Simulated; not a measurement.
Si31O: single-point calculation (part 2 of 2)

Continued. System: Si31O (defect cell, 32 atoms in the cell). Method: DFT PBE, scalar-relativistic, plane waves, PAW, spin-polarised; cutoff 420 eV, 3×3×1 k-mesh, Gaussian smearing of 0.05 eV, collinear spins. The structure derives from an entry of the Crystallography Open Database.

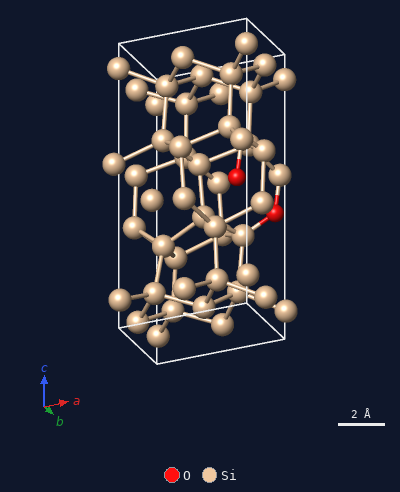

**Figure 1.** The structure (ball-and-stick view of the cell of the calculation, seen at an oblique angle). An atom can appear more than once, as a periodic image.

**Output, continued**
```
Per-site moments (μB) at R_I (Å): [(-1.7430384514038985e-7, 0.7014985144349388), (6.075532615587843e-7, 0.9531464874073311), (2.424820056317414e-7, 0.9532260525327112), (2.413530185734701e-7, 0.9532159273036552), (-7.591524218688321e-9, 0.9616801530126934), (1.3671153990827636e-8, 0.963375627756533), (5.628274984552352e-9, 0.9627014240807863), (4.009352282971109e-9, 0.9627270747428373), (-1.1986074517145148e-7, 0.9635552327352208), (-6.258089253173826e-8, 0.9617763644610144), (-5.004077357293352e-8, 0.96121264847249), (-5.0003628676453915e-8, 0.9612559362143047), (-6.6191027306749e-8, 0.7014985144349388), (-1.6085866985092053e-7, 0.9562277334090002), (-1.4889868558809493e-7, 0.9606020187690556), (-1.5037152965791283e-7, 0.9606045500708765), (-2.8533830807975794e-7, 0.9531464874073311), (-2.845772332770609e-7, 0.9532052855793746), (-1.9837346798936392e-7, 0.9565513225724925), (-1.1119963891709771e-7, 0.7050212160625702), (1.1220229440839704e-8, 0.9616801530126934), (-3.464995841686929e-9, 0.963375627756533), (-8.997476182950903e-9, 0.9627014240807863), (-7.856345380644429e-9, 0.9627270747428373), (1.4434178927356534e-7, 0.9577711639281805), (1.4443877040963424e-7, 0.9577537825501408), (2.411892388479796e-8, 0.9638928644514008), (2.627029652035811e-7, 0.9643901965987031), (1.5366663141458857e-7, 0.9606020187690556), (3.56052114404031e-8, 0.9640208384612557), (1.3713680616457808e-7, 0.9622177697914046), (1.3548933000129578e-7, 0.9622084904666312)]
Free energy (F): -20275.992922 eV
Harris-Foulkes:  -20275.992922 eV  (|F-HF|=2.44e-9)
Internal energy: -20275.992922 eV  (E = F + TS)
E sigma→0 (E₀):  -20275.992922 eV
Fermi energy:    6.492553 eV
--- Per-component energies (eV) ---
  E_band       = 104.404963
  E_kinetic    = 1433.184264
  E_local      = -1489.772773  (includes V_loc(G=0)·N_el)
  E_nonlocal   = 853.360269
  E_hartree    = 483.014173
  E_xc         = -1785.987100
  E_vxc        = -1545.016016  (∫ρ·V_xc dr)
  E_paw        = -16055.303678  (= ΣΔE_a)
  E_vpaw       = -113.381735  (= ΣTr[D̂ρ^β])
  E_aug_tail   = 0.002655  (compensation charges beyond the density's cutoff)
  E_ewald      = -3714.490731
  E_smearing   = -0.000000  (= −TS)
  E_closure    = -0.000000  (closes the sum)
  Σ components = -20275.992922   (vs F -20275.992922, Δ=0.00e0)
--- Forces (eV/Å), atoms counted from 1 ---
  atom   1  O      0.00081198     0.00088181     0.00373508
  atom   2  Si    -0.00073173    -0.00006631    -0.00259454
  atom   3  Si     0.00483333     0.00291681    -0.00132814
  atom   4  Si     0.00489717     0.00301225    -0.00169314
  atom   5  Si     0.00753696     0.00366770    -0.01256962
  atom   6  Si     0.00828232     0.00548369    -0.00812760
  atom   7  Si    -0.00337666    -0.00421510    -0.00387802
  atom   8  Si    -0.00478788    -0.00073070    -0.00265310
  atom   9  Si    -0.00062728    -0.00032040     0.00422796
  atom  10  Si    -0.00198764    -0.00210357     0.00141427
  atom  11  Si    -0.00076522     0.00421267    -0.00838606
  atom  12  Si     0.00248798    -0.00279189    -0.00926234
  atom  13  Si     0.00220738     0.00136924     0.00952240
  atom  14  Si     0.00362701     0.00241561     0.00380535
  atom  15  Si    -0.00428511    -0.00254522     0.00407961
  atom  16  Si    -0.00401236    -0.00221955     0.00474505
  atom  17  Si    -0.00270235    -0.00226513     0.00677811
  atom  18  Si    -0.00177186    -0.00261504     0.00804467
  atom  19  Si     0.00214109     0.00110333    -0.00020535
  atom  20  Si    -0.00595058    -0.00244906    -0.00122275
  atom  21  Si     0.00367380     0.00332111     0.00458928
  atom  22  Si     0.00313100     0.00079948     0.00237583
  atom  23  Si    -0.00655194    -0.00233056     0.00711458
  atom  24  Si    -0.00620853    -0.00535331     0.00547831
  atom  25  Si     0.00320009     0.00457816     0.00145484
  atom  26  Si     0.00373293     0.00067000     0.00141813
  atom  27  Si    -0.00313724    -0.00095537     0.00460098
  atom  28  Si    -0.00347530    -0.00356708     0.00293884
  atom  29  Si     0.00566738     0.00327034    -0.00167148
  atom  30  Si     0.00033310    -0.00018691    -0.00339679
  atom  31  Si    -0.00548641     0.00257555    -0.01071913
  atom  32  Si    -0.00068862    -0.00555279    -0.00859733
  max |Σ_I F_I| component: 1.79e-5 eV/Å
--- Band table (eV; the first three rows and the last of 10) ---
  k-point 0 ↑: bands = ["-14.0733", "-5.8404", "-5.1964", "-5.0317", "-3.9340", "-3.7094", "-3.5826", "-3.3903", "-3.2821", "-3.2235", "-3.0478", "-2.9568", "-2.8946", "-2.5403", "-2.3113", "-1.7950", "-1.7649", "-1.7498", "-1.3860", "-1.3740", "-1.2093", "-1.0097", "-0.9870", "-0.6231", "-0.5362", "-0.2887", "-0.2597", "-0.0714", "0.4768", "0.7666", "1.3069", "1.6597", "1.8352", "1.9242", "2.0765", "2.0923", "2.4092", "2.8994", "2.9420", "2.9659", "3.4510", "3.5639", "3.5669", "3.7813", "3.8925", "3.9751", "4.0149", "4.0286", "4.1037", "4.2085", "4.3064", "4.4635", "4.5188", "4.7193", "4.7386", "4.8658", "4.9651", "5.2290", "5.2874", "5.4043", "5.5223", "5.5815", "5.6145", "6.1573", "6.1954", "6.7897", "6.8856", "6.9237", "7.0458", "7.0670", "7.2027", "7.3527", "7.5270", "7.5820", "7.6104", "7.7489", "7.7685", "7.9155", "7.9955", "8.1087", "8.1438", "8.2639", "8.5722", "8.7484", "8.7578", "8.8663", "8.9928", "9.0540", "9.2319", "9.2971", "9.4651", "9.5979", "9.6292", "9.7516", "9.7788", "10.0177", "10.0255", "10.1808"]
  k-point 1 ↑: bands = ["-14.0732", "-5.5434", "-4.9312", "-4.7819", "-4.4895", "-4.0600", "-3.8910", "-3.8155", "-3.5782", "-3.4283", "-3.2823", "-3.0837", "-2.9977", "-2.6676", "-2.2238", "-1.9214", "-1.6250", "-1.5038", "-1.2749", "-0.9631", "-0.8495", "-0.5879", "-0.4791", "-0.2269", "0.0357", "0.2744", "0.5030", "0.6858", "0.9819", "1.1561", "1.4339", "1.6130", "1.7630", "1.9306", "2.0453", "2.1269", "2.2430", "2.5644", "2.6032", "2.7289", "2.7960", "3.0070", "3.1665", "3.2095", "3.4619", "3.5223", "3.5941", "3.6731", "3.7236", "3.8254", "3.8871", "3.9741", "4.0551", "4.1078", "4.2433", "4.3338", "4.4662", "4.5390", "4.6836", "4.8231", "4.9842", "5.0682", "5.3014", "5.5209", "5.7827", "7.0542", "7.3717", "7.4741", "7.6483", "7.8101", "7.8285", "7.9671", "8.0977", "8.2672", "8.3241", "8.4394", "8.5588", "8.7077", "8.8187", "8.9629", "9.0541", "9.1083", "9.2669", "9.3347", "9.3753", "9.4657", "9.5694", "9.5853", "9.6607", "9.7291", "9.8164", "9.9567", "9.9794", "10.0546", "10.1111", "10.2113", "10.2939", "10.4141"]
  k-point 2 ↑: bands = ["-14.0732", "-5.5372", "-4.9047", "-4.7946", "-4.5669", "-4.0451", "-3.8981", "-3.7327", "-3.6256", "-3.4363", "-3.2095", "-3.1280", "-2.9335", "-2.6096", "-2.3912", "-2.0576", "-1.5661", "-1.3744", "-1.2934", "-1.0594", "-0.6650", "-0.5562", "-0.5387", "-0.1395", "0.0278", "0.3281", "0.4433", "0.7661", "0.8384", "1.1793", "1.5152", "1.5418", "1.6386", "1.8481", "2.0612", "2.0640", "2.2966", "2.5089", "2.5331", "2.6609", "2.8155", "3.0006", "3.2232", "3.2567", "3.3873", "3.5389", "3.6426", "3.6550", "3.8238", "3.8258", "3.9131", "3.9934", "4.1159", "4.1473", "4.2881", "4.3350", "4.4337", "4.5527", "4.6491", "4.8415", "5.0531", "5.0556", "5.2505", "5.4463", "5.7919", "7.0893", "7.3713", "7.3734", "7.6572", "7.7528", "7.8764", "8.0793", "8.2329", "8.3317", "8.3479", "8.4497", "8.5373", "8.7708", "8.8706", "9.0357", "9.0440", "9.1599", "9.2072", "9.2747", "9.3840", "9.4545", "9.5019", "9.5235", "9.6862", "9.8216", "9.8505", "9.9693", "9.9925", "10.0588", "10.0785", "10.1152", "10.3032", "10.4106"]
  k-point 4 ↓: bands = ["-14.0732", "-5.5434", "-4.9312", "-4.7819", "-4.4896", "-4.0601", "-3.8911", "-3.8153", "-3.5781", "-3.4282", "-3.2824", "-3.0838", "-2.9976", "-2.6676", "-2.2238", "-1.9213", "-1.6249", "-1.5038", "-1.2747", "-0.9632", "-0.8498", "-0.5879", "-0.4791", "-0.2267", "0.0358", "0.2745", "0.5028", "0.6857", "0.9821", "1.1561", "1.4341", "1.6131", "1.7628", "1.9306", "2.0452", "2.1268", "2.2426", "2.5644", "2.6031", "2.7289", "2.7961", "3.0069", "3.1665", "3.2095", "3.4619", "3.5223", "3.5941", "3.6733", "3.7239", "3.8255", "3.8872", "3.9741", "4.0549", "4.1078", "4.2433", "4.3338", "4.4665", "4.5391", "4.6834", "4.8231", "4.9843", "5.0682", "5.3014", "5.5208", "5.7826", "7.0541", "7.3716", "7.4739", "7.6482", "7.8097", "7.8283", "7.9671", "8.0976", "8.2674", "8.3242", "8.4394", "8.5588", "8.7080", "8.8186", "8.9628", "9.0542", "9.1083", "9.2669", "9.3349", "9.3752", "9.4657", "9.5694", "9.5852", "9.6605", "9.7292", "9.8165", "9.9567", "9.9794", "10.0547", "10.1112", "10.2115", "10.2940", "10.4142"]
--- Löwdin populations: 32 sites ---
  site symbol       q [e]    m [muB]
     0      O      6.7343    -0.0000
     1     Si      3.9478     0.0000
     2     Si      3.9835     0.0000
     3     Si      3.9836     0.0000
     4     Si      3.9577    -0.0000
     5     Si      3.9621     0.0000
     6     Si      3.9592     0.0000
     7     Si      3.9593     0.0000
     8     Si      3.9555    -0.0000
     9     Si      3.9520    -0.0000
    10     Si      3.9531    -0.0000
    11     Si      3.9531    -0.0000
    12     Si      3.4270    -0.0000
    13     Si      3.9521    -0.0000
    14     Si      3.9568    -0.0000
    15     Si      3.9568    -0.0000
    16     Si      3.9743    -0.0000
    17     Si      3.9744    -0.0000
    18     Si      3.9389    -0.0000
    19     Si      3.4393    -0.0000
    20     Si      3.9521     0.0000
    21     Si      3.9700    -0.0000
    22     Si      3.9640    -0.0000
    23     Si      3.9640    -0.0000
    24     Si      3.9575     0.0000
    25     Si      3.9574     0.0000
    26     Si      3.9618     0.0000
    27     Si      3.9938     0.0000
    28     Si      4.0010     0.0000
    29     Si      3.9718     0.0000
    30     Si      4.0073     0.0000
    31     Si      4.0073     0.0000
  spilling = 0.010548 (of n_electrons = 130.000000)
--- Bader charges: 32 sites ---
  site symbol  charge [e]  shift [e]    m [muB]
     0      O     -1.6438     0.0054     0.0000
     1     Si     -0.0327     0.0006     0.0000
     2     Si      0.0703     0.0094     0.0000
     3     Si      0.0703     0.0094     0.0000
     4     Si      0.0227     0.0038     0.0000
     5     Si      0.0035     0.0007     0.0000
     6     Si      0.0086     0.0009     0.0000
     7     Si      0.0085     0.0009     0.0000
     8     Si      0.0303     0.0031     0.0000
     9     Si      0.0053     0.0008     0.0000
    10     Si      0.0203     0.0019     0.0000
    11     Si      0.0201     0.0018     0.0000
    12     Si      0.8628     0.0005     0.0000
    13     Si      0.0366     0.0016     0.0000
    14     Si      0.0124     0.0015     0.0000
    15     Si      0.0125     0.0015     0.0000
    16     Si     -0.1952     0.0220     0.0000
    17     Si     -0.1953     0.0220     0.0000
    18     Si      0.0519     0.0053     0.0000
    19     Si      0.7934     0.0055     0.0000
    20     Si     -0.0029     0.0023     0.0000
    21     Si     -0.0186     0.0022     0.0000
    22     Si     -0.0050     0.0004     0.0000
    23     Si     -0.0051     0.0004     0.0000
    24     Si      0.0404     0.0040     0.0000
    25     Si      0.0406     0.0040     0.0000
    26     Si     -0.0067     0.0020     0.0000
    27     Si      0.0316     0.0051     0.0000
    28     Si      0.0010     0.0038     0.0000
    29     Si     -0.0259     0.0029     0.0000
    30     Si     -0.0060     0.0031     0.0000
    31     Si     -0.0060     0.0031     0.0000
  estimated error of the sums over rays = 7.1e-4 e
```

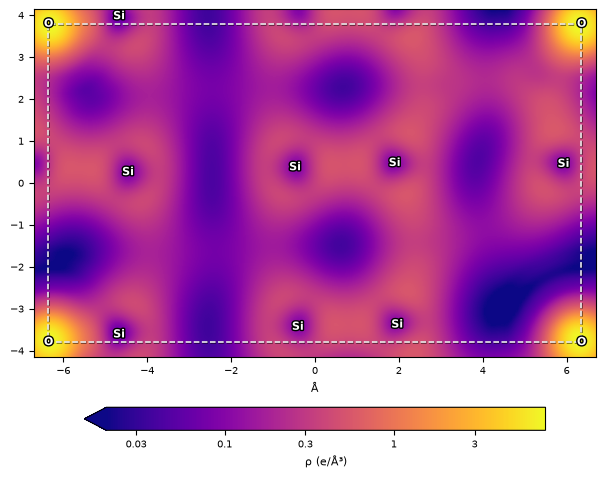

**Figure 2.** Valence charge density (pseudo) on the (11̄0) plane of the calculation cell. The section cuts through O and Si sites. Si–O (1.70 Å): ρ is about 1 e/Å³ halfway. Si–Si (2.37 Å): ρ is about 0.55 e/Å³ halfway, a local maximum along the line. Away from the nuclei the density in this plane falls to 0.01 e/Å³ at its lowest. The plotted fields are those of the smooth pseudo-waves, so they aren't physical inside the PAW spheres.

Time and hardware: the run behind this (32 atoms in its input) needed 2.5 min of wall time on 4 threads of Arm Neoverse V2, with a peak memory of 1.7 GiB. Launch command: `dft run input.yaml --threads 4 --pin off --max-ram 10240MiB --backend cpu --events-out ev --progress --plain --runs-dir out`. The host was shared with other jobs. The program was a development build.
